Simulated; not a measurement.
## What a change does: single-point calculation on Cd

System: Cd (1 atom in the cell).
Method of run A: DFT PBEsol, scalar-relativistic, plane waves, PAW, no spin polarisation.

The structure was made by swapping elements on the sites of another compound; it need not be a known phase. Text and figures count atoms from 1; the logs count them from 0 in places.

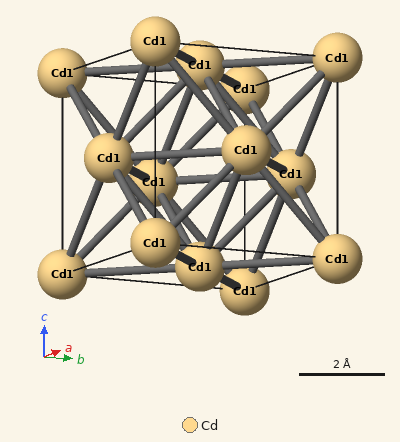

Figure 1. The structure as given in the input (ball-and-stick view of the cell 4 times as large as that of the calculation, set on its symmetry axes, seen at an oblique angle; atoms are numbered from 1 in the order of the input).

**Input, run A**
```yaml
crystal:
  lattice:
    - [0.0, 2.4297575066, 2.4297575066]
    - [2.4297575066, 0.0, 2.4297575066]
    - [2.4297575066, 2.4297575066, 0.0]
  atoms:
    - { symbol: Cd, position: [0.0, 0.0, 0.0] }
basis:
  ecutwfc: 420
kpoints:
  mp_grid: { grid: [6, 6, 6] }
hamiltonian:
  xc: pbesol
scf:
  occupations: { method: gaussian, width: 0.1 }
output:
  forces: true
  stress: true
  eigenvalues: true
```

Command:
```bash
dft run input.yaml --threads 1 --pin off --max-ram 1331MiB --backend cpu --events-out ev --progress --plain --runs-dir out
```

Hardware: 1 thread of an Arm (aarch64) CPU, shared host.

**Output, shortened to warnings, some set-up lines, iterations and results (run A)**
```
Basis set: ecut = 420 eV, 537 PW (Γ), exchange–correlation on 48×48×48 points (8 copies of the dense FFT grid, shifted against one another)
Symmetry: 48 space group operations
k-points: 16 of 216
Initial density: superposition of atomic densities (neutral atoms: chi_scale 0, normalization atom), corrected by the library's trained network
[...]
SCF iter   1: F=—  HF=-8183.755832 eV  |F-HF|=—  |Δ(HF+E_count)|=         —  Δρ=4.35e-3  dr2=4.02e-3  ethr=1.77e-3  ⟨swp⟩=5.4  Hψ=1138  notcnv=0
SCF iter   2: F=—  HF=-8183.754809 eV  |F-HF|=—  |Δ(HF+E_count)|=   1.02e-3  Δρ=1.33e-3  dr2=3.35e-4  ethr=2.01e-5  ⟨swp⟩=2.4  Hψ=493  notcnv=0
SCF iter   3: F=—  HF=-8183.754728 eV  |F-HF|=—  |Δ(HF+E_count)|=   8.09e-5  Δρ=4.71e-4  dr2=3.04e-5  ethr=1.67e-6  ⟨swp⟩=2.7  Hψ=409  notcnv=0
SCF iter   4: F=—  HF=-8183.754712 eV  |F-HF|=—  |Δ(HF+E_count)|=   1.61e-5  Δρ=2.32e-5  dr2=5.25e-8  ethr=1.52e-7  ⟨swp⟩=1.4  Hψ=229  notcnv=0
SCF iter   5: F=-8183.754712 eV  HF=-8183.754712 eV  |F-HF|=3.43e-10  |Δ(HF+E_count)|=   2.39e-8  Δρ=3.27e-6  dr2=1.56e-9  ethr=2.63e-10  ⟨swp⟩=2.1  Hψ=331  notcnv=0
SCF iter   6: F=-8183.754712 eV  HF=-8183.754712 eV  |F-HF|=1.73e-11  |Δ(HF+E_count)|=  6.78e-10  Δρ=3.28e-7  dr2=1.85e-11  ethr=7.82e-12  ⟨swp⟩=1.4  Hψ=622  notcnv=0
SCF 1 converged in 6 iterations: F = -8183.754712 eV  dr2 = 1.85e-11
SCF converged after 6 iterations
Free energy (F): -8183.754712 eV
Harris-Foulkes:  -8183.754712 eV  (|F-HF|=1.73e-11)
Internal energy: -8183.748931 eV  (E = F + TS)
E sigma→0 (E₀):  -8183.751821 eV
Entropy (-TS):   -0.005781 eV (-5.781 meV/atom)
Fermi energy:    10.059847 eV
--- Per-component energies (eV) ---
  E_band       = -478.486206
  E_kinetic    = 503.773702
  E_local      = -3377.997288  (includes V_loc(G=0)·N_el)
  E_nonlocal   = 35.569139
  E_hartree    = 1559.647386
  E_xc         = -174.346065
  E_vxc        = -219.520831  (∫ρ·V_xc dr)
  E_paw        = -4013.578215  (= ΣΔE_a)
  E_vpaw       = -539.605395  (= ΣTr[D̂ρ^β])
  E_aug_tail   = 0.000012  (compensation charges beyond the density's cutoff)
  E_ewald      = -2717.159562
  E_core_change = 0.341960  (= ΣΔE_core)
  E_smearing   = -0.005781  (= −TS)
  E_closure    = 0.000000  (closes the sum)
  Σ components = -8183.754712   (vs F -8183.754712, Δ=0.00e0)
--- Forces (eV/Å), atoms counted from 1 ---
  atom   1  Cd    -0.00000000    -0.00000000    -0.00000000
  max |Σ_I F_I| component: 1.56e-31 eV/Å
--- Stress (GPa, compression-positive) ---
       -6.098522       0.000000      -0.000000
        0.000000      -6.098522      -0.000000
        0.000000       0.000000      -6.098522
  P = ⅓ Tr σ = -6.0985 GPa (-60.985 kbar)
```

Run B used a changed input.

**The two runs side by side**

```tsv
quantity	run A	run B
outcome	converged	converged
free energy per atom (eV)	−8183.7547	−8183.7956
energy per atom, smearing taken to zero (eV)	−8183.7518	−8183.7941
gap on the mesh (eV)	0.00	0.00
pressure (GPa)	−6.10	−7.15
largest force (eV/Å)	0.000	0.000
SCF iterations	6	6
irreducible k-points	16	104
plane waves at Γ	537	537
wall time (shared host)	0.64 s	2.2 s
```

What was changed in the input?

The change (lines with − go, lines with + come):
```diff
-  mp_grid: { grid: [6, 6, 6] }
+  mp_grid: { grid: [14, 14, 14] }
```

The free energy of run B is 40.9 meV per atom lower, which measures how much it depends on this numerical setting. The pressure goes from −6.10 to −7.15 GPa. The number of SCF iterations is the same. The irreducible k-points go from 16 to 104.

**Output, shortened to warnings, some set-up lines, iterations and results (run B)**
```
Basis set: ecut = 420 eV, 537 PW (Γ), exchange–correlation on 48×48×48 points (8 copies of the dense FFT grid, shifted against one another)
Symmetry: 48 space group operations
k-points: 104 of 2744
Initial density: superposition of atomic densities (neutral atoms: chi_scale 0, normalization atom), corrected by the library's trained network
[...]
SCF iter   1: F=—  HF=-8183.797282 eV  |F-HF|=—  |Δ(HF+E_count)|=         —  Δρ=4.38e-3  dr2=5.26e-3  ethr=1.77e-3  ⟨swp⟩=5.7  Hψ=7458  notcnv=0
SCF iter   2: F=—  HF=-8183.795822 eV  |F-HF|=—  |Δ(HF+E_count)|=   1.46e-3  Δρ=1.27e-3  dr2=6.31e-4  ethr=2.63e-5  ⟨swp⟩=2.4  Hψ=2990  notcnv=0
SCF iter   3: F=—  HF=-8183.795601 eV  |F-HF|=—  |Δ(HF+E_count)|=   2.21e-4  Δρ=4.03e-4  dr2=2.14e-5  ethr=3.16e-6  ⟨swp⟩=2.2  Hψ=2016  notcnv=0
SCF iter   4: F=—  HF=-8183.795598 eV  |F-HF|=—  |Δ(HF+E_count)|=   3.16e-6  Δρ=4.99e-5  dr2=3.56e-7  ethr=1.07e-7  ⟨swp⟩=2.8  Hψ=2714  notcnv=0
SCF iter   5: F=-8183.795598 eV  HF=-8183.795598 eV  |F-HF|=1.81e-10  |Δ(HF+E_count)|=   1.41e-7  Δρ=1.67e-6  dr2=5.01e-10  ethr=1.78e-9  ⟨swp⟩=2.0  Hψ=2376  notcnv=0
SCF iter   6: F=-8183.795598 eV  HF=-8183.795598 eV  |F-HF|=2.36e-11  |Δ(HF+E_count)|=  2.40e-10  Δρ=3.23e-7  dr2=2.58e-11  ethr=2.50e-12  ⟨swp⟩=1.1  Hψ=4346  notcnv=0
SCF 1 converged in 6 iterations: F = -8183.795598 eV  dr2 = 2.58e-11
SCF converged after 6 iterations
Free energy (F): -8183.795598 eV
Harris-Foulkes:  -8183.795598 eV  (|F-HF|=2.36e-11)
Internal energy: -8183.792700 eV  (E = F + TS)
E sigma→0 (E₀):  -8183.794149 eV
Entropy (-TS):   -0.002898 eV (-2.898 meV/atom)
Fermi energy:    9.753560 eV
--- Per-component energies (eV) ---
  E_band       = -479.071211
  E_kinetic    = 503.460060
  E_local      = -3377.312799  (includes V_loc(G=0)·N_el)
  E_nonlocal   = 35.674963
  E_hartree    = 1559.074432
  E_xc         = -174.234834
  E_vxc        = -219.374294  (∫ρ·V_xc dr)
  E_paw        = -4013.636932  (= ΣΔE_a)
  E_vpaw       = -539.668419  (= ΣTr[D̂ρ^β])
  E_aug_tail   = 0.000012  (compensation charges beyond the density's cutoff)
  E_ewald      = -2717.159562
  E_core_change = 0.341960  (= ΣΔE_core)
  E_smearing   = -0.002898  (= −TS)
  E_closure    = 0.000000  (closes the sum)
  Σ components = -8183.795598   (vs F -8183.795598, Δ=0.00e0)
--- Forces (eV/Å), atoms counted from 1 ---
  atom   1  Cd    -0.00000000     0.00000000     0.00000000
  max |Σ_I F_I| component: 1.77e-31 eV/Å
--- Stress (GPa, compression-positive) ---
       -7.151399      -0.000000      -0.000000
        0.000000      -7.151399       0.000000
        0.000000      -0.000000      -7.151399
  P = ⅓ Tr σ = -7.1514 GPa (-71.514 kbar)
```

For run A: The cell is under a tension of 6.1 GPa at this level, so it is not at its volume of zero pressure. For run B: The cell is under a tension of 7.2 GPa at this level, so it is not at its volume of zero pressure.
